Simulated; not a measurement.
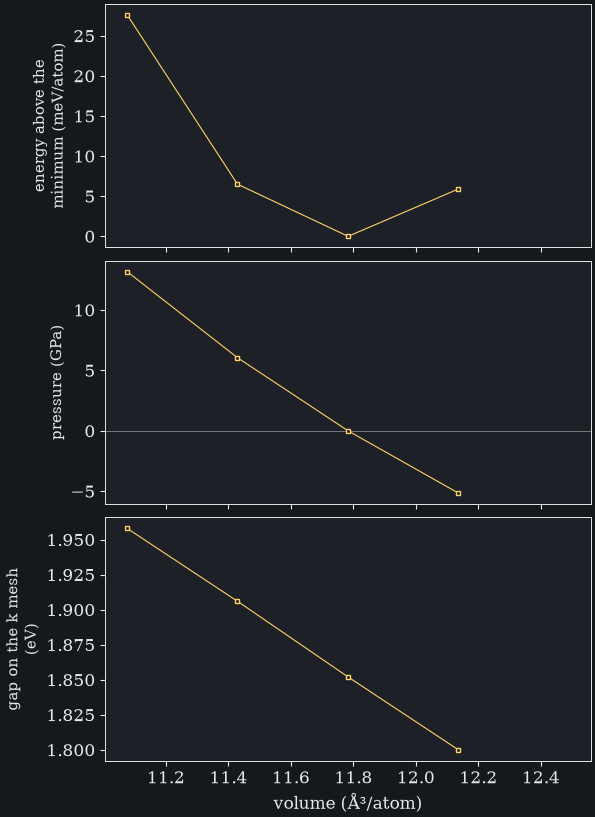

Plotted: energy above the minimum, pressure and gap on the k mesh against volume for SrTiO₃, space group Pm-3m (No. 221).

Cell as given: a = 3.891 Å, b = 3.891 Å, c = 3.891 Å, α = 90.00°, β = 90.00°, γ = 90.00°; 5 atoms.

Calculation: third-order Birch-Murnaghan fit to density functional energies at scaled volumes of the given relaxed cell, shape and atoms relaxed at each volume (as far as symmetry leaves them free); energies count from the fitted minimum; plane waves with PAW datasets, Γ-centred k mesh. Level: PBEsol, no spin polarisation.

wave cutoff 420 eV; k mesh 8×8×8; occupations Gaussian; smearing width 0.02 eV.

The point at volume 12.490 Å³/atom is left out of the plot. What does the calculation give there?

```
volume (Å³/atom)  energy above the minimum (meV/atom)  pressure (GPa)  gap on the k mesh (eV)
          12.490                                 22.2           -9.54                   1.747
```

Timing: 5 of the runs behind this (inputs of 5 atoms) took 1.7 to 13 s of wall time each (median 1.9 s), on 2 threads of Arm Neoverse V1 or Intel Xeon Platinum 8259CL (Skylake/Cascade Lake). The hosts were shared, so the times are rough. The program was a development build.
